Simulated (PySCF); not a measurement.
# Energy of MoP along an even scaling of the cell

System: MoP (P-6m2, 2 atoms in the cell).
Method: Kohn-Sham DFT of a periodic cell in Gaussian orbitals, PBEsol, DZVP-MOLOPT-SR/GTH-PBE, no spin polarisation (PySCF 2.14.0).

The 7 runs differ only in the geometry, by an even scaling of the cell at fixed fractional positions. The structure derives from an entry of the Crystallography Open Database.

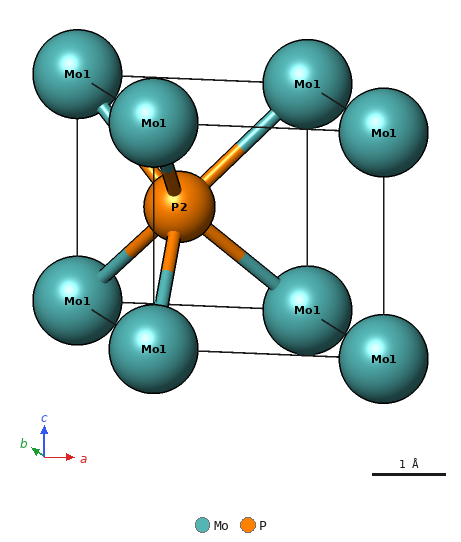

Figure 1. The structure of run 4 (ball-and-stick view of the cell of the calculation, seen slightly off an axis; atoms are numbered from 1 in the order of the input).

## Input file of run 4
```python
import json
import numpy as np
from pyscf.pbc import gto, scf, dft, df

cell = gto.Cell()
cell.basis = {'Mo': 'DZVP-MOLOPT-SR-GTH-q14', 'P': 'DZVP-MOLOPT-SR-GTH-q5'}
cell.pseudo = {'Mo': 'GTH-PBE-q14', 'P': 'GTH-PBE-q5'}
cell.fromfile('MoP.cif')
cell.ke_cutoff = 76  # hartree
cell.exp_to_discard = 0.02
cell.precision = 1e-08
cell.space_group_symmetry = True
cell.symmorphic = False
cell.max_memory = 5040  # MB
cell.verbose = 4
cell.build()

res = {}
kpts = cell.make_kpts([4, 4, 4], space_group_symmetry=True, time_reversal_symmetry=True)
cell.space_group_symmetry = False  # the mesh holds the operations; no search on the supercells of the integral code
mf = dft.KRKS(cell, kpts, xc='pbesol')
mf = mf.multigrid_numint()
mf = mf.smearing(sigma=0.00183747, method='fermi')  # hartree
mf.conv_tol = 1e-07
mf.max_cycle = 60

mf.kernel()
res.update(converged=bool(mf.converged), e_tot=mf.e_tot, nelec=cell.nelectron, nao=cell.nao, mesh=list(map(int, cell.mesh)), a=cell.lattice_vectors().tolist(), coords=cell.atom_coords().tolist(),
           mo_energy=[np.real(x).tolist() for x in mf.mo_energy], mo_occ=[np.real(x).tolist() for x in mf.mo_occ])
res.update(e_free=mf.e_free, e_zero=mf.e_zero)
res.update(kpts=kpts.kpts_scaled_ibz.tolist(), weights=kpts.weights_ibz.tolist())
res['parts'] = {k: float(np.real(v)) for k, v in mf.scf_summary.items() if np.isscalar(v)}
json.dump(res, open('results.json', 'w'))
if not mf.converged:
    raise SystemExit('SCF not converged')

print('levels (eV)')
for i, kp in enumerate(res['kpts'][:40]):
    print('k %7.4f %7.4f %7.4f  ' % tuple(kp), ' '.join('%.3f' % (x * 27.211386) for x in res['mo_energy'][i][:15]))

mf = mf.to_khf()  # unfold to the whole mesh
kpts = mf.kpts
# Mulliken populations
dm, s = np.asarray(mf.make_rdm1()), np.asarray(mf.get_ovlp())
sites = cell.aoslice_by_atom()[:, 2:]
tot = np.einsum('kij,kji->i', dm, s).real / len(kpts)
res['mulliken'] = [cell.atom_charge(i) - tot[a0:a1].sum() for i, (a0, a1) in enumerate(sites)]
print('Mulliken charges', np.round(res['mulliken'], 5))
res['done'] = True
json.dump(res, open('results.json', 'w'))
```

## File MoP.cif of run 4
```
data_MoP
_cell_length_a 3.22300000
_cell_length_b 3.22300000
_cell_length_c 3.19100000
_cell_angle_alpha 90.00000000
_cell_angle_beta 90.00000000
_cell_angle_gamma 120.00000000
_space_group_name_H-M_alt 'P1'
_space_group_name_Hall 'P 1'
_space_group_IT_number 1
loop_
_space_group_symop_operation_xyz
'x,y,z'
loop_
_atom_site_label
_atom_site_type_symbol
_atom_site_symmetry_multiplicity
_atom_site_Wyckoff_symbol
_atom_site_fract_x
_atom_site_fract_y
_atom_site_fract_z
_atom_site_occupancy
Mo1 Mo 1 a 0.0000000000 0.0000000000 0.0000000000 1
P1 P 1 a 0.3333333333 0.6666666667 0.5000000000 1
```

Command:
```bash
OMP_NUM_THREADS=4 python -u run.py > log
```

Run 3 has the same physical settings and fractional positions; its lattice vectors (Å) are:
```
   3.201368    0.000000    0.000000
  -1.600684    2.772466    0.000000
   0.000000    0.000000    3.169583
```

## Results, with one run withheld

| run | volume per atom (Å³) | free energy per atom, from the lowest run given (meV) |
| --- | --- | --- |
| 1 | 13.492 | 28.80 |
| 2 | 13.779 | 9.24 |
| 3 | 14.066 | ? |
| 4 | 14.353 | 0.00 |
| 5 | 14.640 | 8.04 |
| 6 | 14.927 | 23.76 |
| 7 | 15.214 | 46.19 |

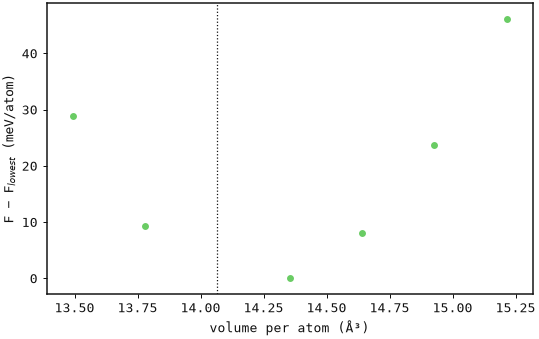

Figure 2. Free energy per atom of the runs given; the dotted line marks run 3.

Fit the runs given and predict run 3.

A cubic polynomial in V^(−2/3) (the Birch–Murnaghan form), fitted to the 6 runs given, misses them by at most 0.09 meV per atom. With x = V^(−2/3) − 0.16911 Å⁻², it reads F = 0.33409 − 2202.1 x + 8.2605e+05 x² + 3.2649e+05 x³ (meV per atom). At run 3 it gives 0.00 meV per atom, and the run itself gives 0.00. The fit has its minimum at 14.211 Å³ per atom, where V d²F/dV² gives 241 GPa. Cell shape and fractional positions are held, so this is the stiffness under even scaling; the relaxed bulk modulus wasn't computed.

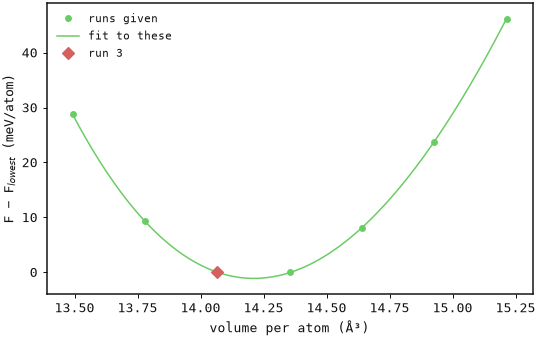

Figure 3. The fit and the withheld run.

## Output, shortened to warnings, some set-up lines, iterations and results (run 3)
```
k-points in IBZ                         weights
[...]
cycle= 1 E= -74.0422518993048  delta_E= 0.502  |g|= 5.04  |ddm|= 15.7
cycle= 2 E= -69.8084051916536  delta_E= 4.23  |g|=   11  |ddm|= 25.1
cycle= 3 E= -74.7787861473529  delta_E= -4.97  |g|= 0.49  |ddm|= 17.7
cycle= 4 E= -74.7849427470702  delta_E= -0.00616  |g|= 0.265  |ddm|= 2.26
cycle= 5 E= -74.7873426188709  delta_E= -0.0024  |g|= 0.00952  |ddm|= 0.667
cycle= 6 E= -74.7873378084677  delta_E= 4.81e-06  |g|= 0.00335  |ddm|= 0.0485
cycle= 7 E= -74.787339727034  delta_E= -1.92e-06  |g|= 0.000409  |ddm|= 0.0155
cycle= 8 E= -74.7873395780064  delta_E= 1.49e-07  |g|= 5.51e-05  |ddm|= 0.00124
cycle= 9 E= -74.7873395719806  delta_E= 6.03e-09  |g|= 5.35e-06  |ddm|= 0.000133
    sigma = 0.00183747  Optimized mu = 0.647460262108  entropy = 0.109767816935
nelec by numeric integration = 18.99999999997738
    Total E(T) = -74.7873395679316  Free energy = -74.7875412630022  E0 = -74.7874404154669
Extra cycle  E= -74.7873395679316  delta_E= 4.05e-09  |g|= 1.33e-05  |ddm|= 5.21e-05
converged SCF energy = -74.7873395679316
levels (eV)
k  0.0000  0.0000  0.0000   -44.732 -17.843 -17.527 -17.527 3.752 13.463 14.509 14.509 17.177 18.140 18.140 22.181 22.181 24.256 27.649
k  0.0000  0.0000  0.5000   -44.712 -18.162 -17.497 -17.497 6.291 9.862 15.031 15.031 16.143 16.143 19.222 20.896 20.896 26.589 27.916
k  0.0000  0.0000  0.7500   -44.722 -18.004 -17.512 -17.512 4.735 12.078 14.915 14.915 16.576 16.576 17.540 22.319 22.319 25.162 28.517
k  0.5000  0.5000 -0.0000   -44.699 -17.898 -17.792 -17.612 6.487 10.415 13.806 13.941 16.598 17.377 19.712 20.361 22.704 24.529 27.080
k  0.5000  0.5000  0.5000   -44.680 -18.081 -17.846 -17.581 6.641 11.596 12.445 13.299 16.818 19.402 19.728 21.605 23.136 24.449 24.796
k  0.5000  0.5000  0.7500   -44.689 -17.938 -17.872 -17.597 6.638 10.697 13.025 14.297 15.822 19.147 19.335 21.402 21.615 24.767 27.071
k  0.7500  0.2500 -0.0000   -44.715 -17.818 -17.715 -17.570 4.846 12.239 14.401 14.815 15.430 17.737 19.738 20.733 21.217 25.538 28.619
k  0.7500  0.2500  0.5000   -44.696 -18.122 -17.674 -17.539 6.429 10.930 13.779 14.007 15.566 17.433 19.588 20.461 22.983 27.350 27.472
k  0.7500  0.2500  0.7500   -44.706 -17.972 -17.694 -17.555 5.547 12.158 13.286 14.749 15.397 17.188 19.230 21.645 22.557 25.464 28.322
k  0.7500  0.7500 -0.0000   -44.699 -17.830 -17.792 -17.683 6.406 11.086 13.342 14.052 16.662 16.748 18.587 20.052 23.906 26.308 29.580
k  0.7500  0.7500  0.5000   -44.680 -18.081 -17.782 -17.647 6.755 11.424 11.858 14.379 16.014 19.657 20.150 21.041 23.667 24.024 25.249
k  0.7500  0.7500  0.7500   -44.690 -17.938 -17.806 -17.665 6.607 11.622 12.514 13.389 15.924 18.835 19.827 20.815 22.546 25.630 28.029
Mulliken charges [-0.31998  0.31998]
```

Notes: Points of doubt noted for this run: coarse mesh. The k-point mesh may be coarse for a cell of this size, so the results may not be converged.

Cost: 7 timed runs behind this (inputs of 2 atoms) took 39 to 45 s of wall time each (median 42 s), on 4 threads of Arm Neoverse V1. The hosts were shared with other jobs.
